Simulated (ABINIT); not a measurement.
**Geometry relaxation of ZrN (part 1 of 2)**

ZrN (2 atoms in the cell), computed with Kohn-Sham DFT of a periodic cell, PBE with D3, PseudoDojo NC SR PBE v0.4 stringent, no spin polarisation (ABINIT 10.8.3).

The structure derives from an entry of the Crystallography Open Database.

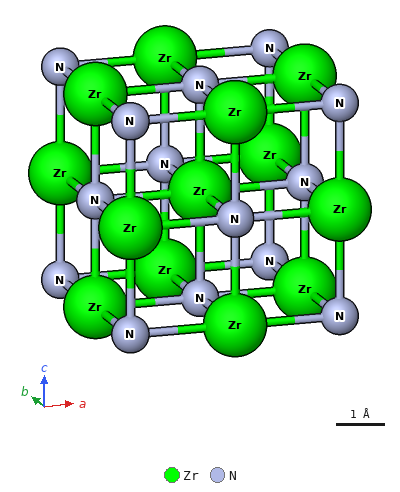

*The structure as given in the input (ball-and-stick view of the cell 4 times as large as that of the calculation, set on its symmetry axes, seen slightly off an axis).*

Near neighbours in the crystal (not all of them lie inside the picture): Zr has 6 N at 2.30 Å; N has 6 Zr at 2.30 Å.

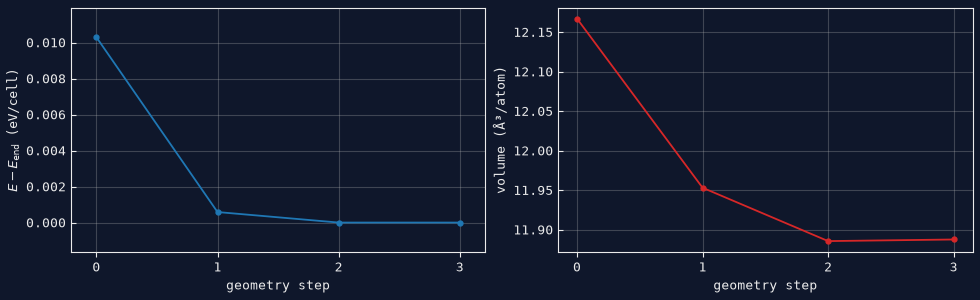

*Progress of the relaxation, step by step (steps are counted from 0).*

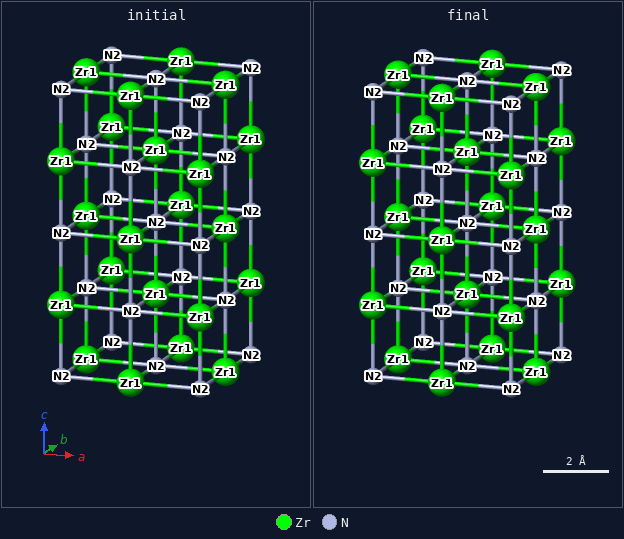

*Before (left) and after (right) the relaxation, at one scale (ball-and-stick view of the cell 4 times as large as that of the calculation, set on its symmetry axes, repeated 1 × 1 × 2, seen slightly off an axis).*

The energy falls by 10.3 meV per cell of the calculation in 3 geometry steps. All forces vanish by symmetry, so only the cell relaxes. The atoms keep their places relative to the cell (all moves are under 0.005 Å). Cell: a = b = c 4.600 → 4.565 Å (−0.8 %). Volume −2.3 %. Distances before and after: Zr1–N2 2.300 → 2.282 Å. The space group stays Fm-3m (No. 225). (Atoms are counted from 1 in the order of the input.)

The input and output of the run follow.

### Input
```
# Pseudopotentials
pp_dirpath "./"
pseudos "Zr.upf, N.upf"

# Structure
acell 3*1.0
rprim
     0.0000000000     4.3463700866     4.3463700866
     4.3463700866     0.0000000000     4.3463700866
     4.3463700866     4.3463700866     0.0000000000
ntypat 2
znucl 40 7
natom 2
typat 1 2
chkprim 0
chksymtnons 0
tolsym 1.0e-6
xred
            1/2            1/2            1/2
            0.0            0.0            0.0

# Plane-wave basis
ecut 42.0
ecutsm 0.5

# k points
kptopt 1
ngkpt 8 8 8
nshiftk 1
shiftk 0.0 0.0 0.0

# Exchange and correlation
ixc 11
vdw_xc 6

# Bands and occupations
nband 13
occopt 3
tsmear 0.05 eV

# SCF cycle
nstep 80
tolvrs 1.0e-12

# Output
iomode 3
prteig 0
prtebands 0
prtwf 0
prtden 0

# Relaxation
ionmov 2
optcell 2
ntime 50
tolmxf 2.0e-5
dilatmx 1.08
```

Run as:
```bash
abinit run.abi > log 2>&1
```

### Log
```
.Version 10.8.3 of ABINIT
 Symmetries : space group Fm -3 m (#225); Bravais cF (face-center cubic)
================================================================================
 Values of the parameters that define the memory need of the present run
     intxc =       0    ionmov =       2      iscf =       7    lmnmax =       6
     lnmax =       6     mgfft =      40  mpssoang =       3    mqgrid =    3001
     natom =       2  nloc_mem =       1    nspden =       1   nspinor =       1
    nsppol =       1      nsym =      48    n1xccc =    2501    ntypat =       2
    occopt =       3   xclevel =       2
       mpw =        2720          nfft =       64000          nkpt =          29
================================================================================
================================================================================

--------------------------------------------------------------------------------
------------- Echo of variables that govern the present computation ------------
--------------------------------------------------------------------------------
 -outvars: echo values of preprocessed input variables --------
            acell      1.0000000000E+00  1.0000000000E+00  1.0000000000E+00 Bohr
              amu      9.12240000E+01  1.40067400E+01
          chkprim           0
      chksymtnons           0
          dilatmx      1.08000000E+00
             ecut      4.20000000E+01 Hartree
           ecutsm      5.00000000E-01 Hartree
           ionmov           2
              ixc          11
         kptrlatt        8    0    0      0    8    0      0    0    8
          kptrlen      4.91735642E+01
            natom           2
            nband          13
            ngfft          40      40      40
             nkpt          29
            nstep          80
             nsym          48
            ntime          50
           ntypat           2
           occopt           3
          optcell           2
           prtden           0
        prtebands           0
           prteig           0
            prtwf           0
            rprim      0.0000000000E+00  4.3463700866E+00  4.3463700866E+00
                       4.3463700866E+00  0.0000000000E+00  4.3463700866E+00
                       4.3463700866E+00  4.3463700866E+00  0.0000000000E+00
          spgroup         225
           tolmxf      2.00000000E-05
           tolsym      1.00000000E-06
           tolvrs      1.00000000E-12
           tsmear      1.83746611E-03 Hartree
            typat      1  2
           vdw_xc           6
           xangst      2.2999999984E+00  2.2999999984E+00  2.2999999984E+00
                       0.0000000000E+00  0.0000000000E+00  0.0000000000E+00
            xcart      4.3463700866E+00  4.3463700866E+00  4.3463700866E+00
                       0.0000000000E+00  0.0000000000E+00  0.0000000000E+00
             xred      5.0000000000E-01  5.0000000000E-01  5.0000000000E-01
                       0.0000000000E+00  0.0000000000E+00  0.0000000000E+00
            znucl       40.00000    7.00000

================================================================================

 chkinp: Checking input parameters for consistency.

================================================================================
== DATASET  1 ==================================================================

--- !DatasetInfo
iteration_state: {dtset: 1, }
dimensions: {natom: 2, nkpt: 29, mband: 13, nsppol: 1, nspinor: 1, nspden: 1, mpw: 2720, }
cutoff_energies: {ecut:  42.0, pawecutdg:  -1.0, }
electrons: {nelect:   1.70000000E+01, charge:   0.00000000E+00, occopt:   3.00000000E+00, tsmear:   1.83746611E-03, }
meta: {optdriver: 0, ionmov: 2, optcell: 2, iscf: 7, paral_kgb: 0, }
...

 Exchange-correlation functional for the present dataset will be:
  GGA: Perdew-Burke-Ernzerhof functional - ixc=11
  J.P.Perdew, K.Burke, M.Ernzerhof, PRL 77, 3865 (1996)

 Real(R)+Recip(G) space primitive vectors, cartesian coordinates (Bohr,Bohr^-1):
 R(1)=  0.0000000  4.3463701  4.3463701  G(1)= -0.1150385  0.1150385  0.1150385
 R(2)=  4.3463701  0.0000000  4.3463701  G(2)=  0.1150385 -0.1150385  0.1150385
 R(3)=  4.3463701  4.3463701  0.0000000  G(3)=  0.1150385  0.1150385 -0.1150385
 Unit cell volume ucvol=  1.6421397E+02 bohr^3
 Angles (23,13,12)=  6.00000000E+01  6.00000000E+01  6.00000000E+01 degrees

 getcut: wavevector=  0.0000  0.0000  0.0000  ngfft=  40  40  40
         ecut(hartree)=     48.989   => boxcut(ratio)=   2.06540

--- Pseudopotential description ------------------------------------------------
- pspini: atom type   1  psp file is ./Zr.upf
  40.00000  12.00000  171031                  znucl, zion, pspdat
12 -101130 2 -1 1622                          pspcod,pspxc,lmax,lloc,mmax
     nproj     2     2     2

- pspini: atom type   2  psp file is ./N.upf
   7.00000   5.00000  171031                  znucl, zion, pspdat
12 -101130 1 -1 1058                          pspcod,pspxc,lmax,lloc,mmax
     nproj     2     2     0

   4.08144856E+02                                ecore*ucvol(ha*bohr**3)
--------------------------------------------------------------------------------

================================================================================

=== [ionmov= 2] Broyden-Fletcher-Goldfarb-Shanno method (forces)
================================================================================

--- Iteration: ( 1/50) Internal Cycle: (1/1)
--------------------------------------------------------------------------------

---SELF-CONSISTENT-FIELD CONVERGENCE--------------------------------------------

--- !BeginCycle
iteration_state: {dtset: 1, itime: 1, icycle: 1, }
solver: {iscf: 7, nstep: 80, nline: 4, wfoptalg: 0, }
tolerances: {tolvrs: 1.00E-12, }
...

     iter   Etot(hartree)      deltaE(h)  residm     vres2
 ETOT  1  -60.939203759207    -6.094E+01 1.160E-01 1.263E+03
 ETOT  2  -60.684306746575     2.549E-01 1.653E-02 2.953E+03
 ETOT  3  -61.142733621451    -4.584E-01 1.150E-02 1.846E+01
 ETOT  4  -61.145982061160    -3.248E-03 4.174E-03 2.567E-01
 ETOT  5  -61.145862371078     1.197E-04 6.893E-04 8.544E-01
 ETOT  6  -61.146000822201    -1.385E-04 9.020E-04 4.580E-02
 ETOT  7  -61.146008067672    -7.245E-06 7.730E-04 1.790E-03
 ETOT  8  -61.146008354597    -2.869E-07 2.648E-04 1.412E-05
 ETOT  9  -61.146008357070    -2.473E-09 6.353E-04 1.002E-08
 ETOT 10  -61.146008357071    -4.974E-13 1.894E-04 7.355E-10
 ETOT 11  -61.146008357073    -2.395E-12 4.415E-04 9.395E-11
 ETOT 12  -61.146008357071     2.032E-12 1.223E-04 9.036E-14

 At SCF step   12       vres2   =  9.04E-14 < tolvrs=  1.00E-12 =>converged.

 Cartesian components of stress tensor (hartree/bohr^3)
  sigma(1 1)=  1.96528772E-04  sigma(3 2)=  0.00000000E+00
  sigma(2 2)=  1.96528772E-04  sigma(3 1)=  0.00000000E+00
  sigma(3 3)=  1.96528772E-04  sigma(2 1)=  0.00000000E+00

--- !ResultsGS
iteration_state: {dtset: 1, itime: 1, icycle: 1, }
comment   : Summary of ground state results
lattice_vectors:
- [  0.0000000,   4.3463701,   4.3463701, ]
- [  4.3463701,   0.0000000,   4.3463701, ]
- [  4.3463701,   4.3463701,   0.0000000, ]
lattice_lengths: [   6.14670,    6.14670,    6.14670, ]
lattice_angles: [ 60.000,  60.000,  60.000, ] # degrees, (23, 13, 12)
lattice_volume:   1.6421397E+02
convergence: {deltae:  2.032E-12, res2:  9.036E-14, residm:  1.223E-04, diffor: null, }
etotal    :  -6.11460084E+01
entropy   :   0.00000000E+00
fermie    :   5.01175003E-01
cartesian_stress_tensor: # hartree/bohr^3
- [  1.96528772E-04,   0.00000000E+00,   0.00000000E+00, ]
- [  0.00000000E+00,   1.96528772E-04,   0.00000000E+00, ]
- [  0.00000000E+00,   0.00000000E+00,   1.96528772E-04, ]
pressure_GPa:  -5.7821E+00
xred      :
- [  5.0000E-01,   5.0000E-01,   5.0000E-01, Zr]
- [  0.0000E+00,   0.0000E+00,   0.0000E+00,  N]
cartesian_forces: # hartree/bohr
- [ -0.00000000E+00,  -0.00000000E+00,  -0.00000000E+00, ]
- [ -0.00000000E+00,  -0.00000000E+00,  -0.00000000E+00, ]
force_length_stats: {min:   0.00000000E+00, max:   0.00000000E+00, mean:   0.00000000E+00, }
...

 Integrated electronic density in atomic spheres:
 ------------------------------------------------
 Atom  Sphere_radius  Integrated_density
    1        2.00000          8.40138232
    2        2.00000          5.17912667

---OUTPUT-----------------------------------------------------------------------

 Cartesian coordinates (xcart) [bohr]
  4.34637008660000E+00  4.34637008660000E+00  4.34637008660000E+00
  0.00000000000000E+00  0.00000000000000E+00  0.00000000000000E+00
 Reduced coordinates (xred)
  5.00000000000000E-01  5.00000000000000E-01  5.00000000000000E-01
  0.00000000000000E+00  0.00000000000000E+00  0.00000000000000E+00
 Cartesian forces (fcart) [Ha/bohr]; max,rms= 0.00000E+00 0.00000E+00 (free atoms)
 -0.00000000000000E+00 -0.00000000000000E+00 -0.00000000000000E+00
 -0.00000000000000E+00 -0.00000000000000E+00 -0.00000000000000E+00
 Gradient of E wrt nuclear positions in reduced coordinates (gred)
  0.00000000000000E+00  0.00000000000000E+00  0.00000000000000E+00
  0.00000000000000E+00  0.00000000000000E+00  0.00000000000000E+00
 Scale of Primitive Cell (acell) [bohr]
  1.00000000000000E+00  1.00000000000000E+00  1.00000000000000E+00
 Real space primitive translations (rprimd) [bohr]
  0.00000000000000E+00  4.34637008660000E+00  4.34637008660000E+00
  4.34637008660000E+00  0.00000000000000E+00  4.34637008660000E+00
  4.34637008660000E+00  4.34637008660000E+00  0.00000000000000E+00
 Unitary Cell Volume (ucvol) [Bohr^3]=  1.64213971587154E+02
 Angles (23,13,12)= [degrees]
  6.00000000000000E+01  6.00000000000000E+01  6.00000000000000E+01
 Lengths [Bohr]
  6.14669552356244E+00  6.14669552356244E+00  6.14669552356244E+00
 Stress tensor in cartesian coordinates (strten) [Ha/bohr^3]
  1.96528771884240E-04  0.00000000000000E+00  0.00000000000000E+00
  0.00000000000000E+00  1.96528771884247E-04  0.00000000000000E+00
  0.00000000000000E+00  0.00000000000000E+00  1.96528771884240E-04
 Total energy (etotal) [Ha]= -6.11460083570711E+01

--- Iteration: ( 2/50) Internal Cycle: (1/1)
--------------------------------------------------------------------------------

---SELF-CONSISTENT-FIELD CONVERGENCE--------------------------------------------

--- !BeginCycle
iteration_state: {dtset: 1, itime: 2, icycle: 1, }
solver: {iscf: 7, nstep: 80, nline: 4, wfoptalg: 0, }
tolerances: {tolvrs: 1.00E-12, }
...

     iter   Etot(hartree)      deltaE(h)  residm     vres2
 ETOT  1  -61.145797710825    -6.115E+01 5.741E-04 4.569E+00
 ETOT  2  -61.145822181713    -2.447E-05 6.138E-05 3.262E+00
 ETOT  3  -61.146211854068    -3.897E-04 1.928E-04 1.041E+00
 ETOT  4  -61.146364975261    -1.531E-04 7.923E-05 2.886E-03
 ETOT  5  -61.146365318246    -3.430E-07 1.675E-04 1.273E-05
 ETOT  6  -61.146365319586    -1.340E-09 6.484E-05 2.999E-08
 ETOT  7  -61.146365319589    -2.892E-12 1.398E-04 3.358E-10
 ETOT  8  -61.146365319591    -1.634E-12 4.952E-05 9.807E-13

 At SCF step    8       vres2   =  9.81E-13 < tolvrs=  1.00E-12 =>converged.

 Cartesian components of stress tensor (hartree/bohr^3)
  sigma(1 1)=  4.82687102E-05  sigma(3 2)=  0.00000000E+00
  sigma(2 2)=  4.82687102E-05  sigma(3 1)=  0.00000000E+00
  sigma(3 3)=  4.82687102E-05  sigma(2 1)=  0.00000000E+00
```
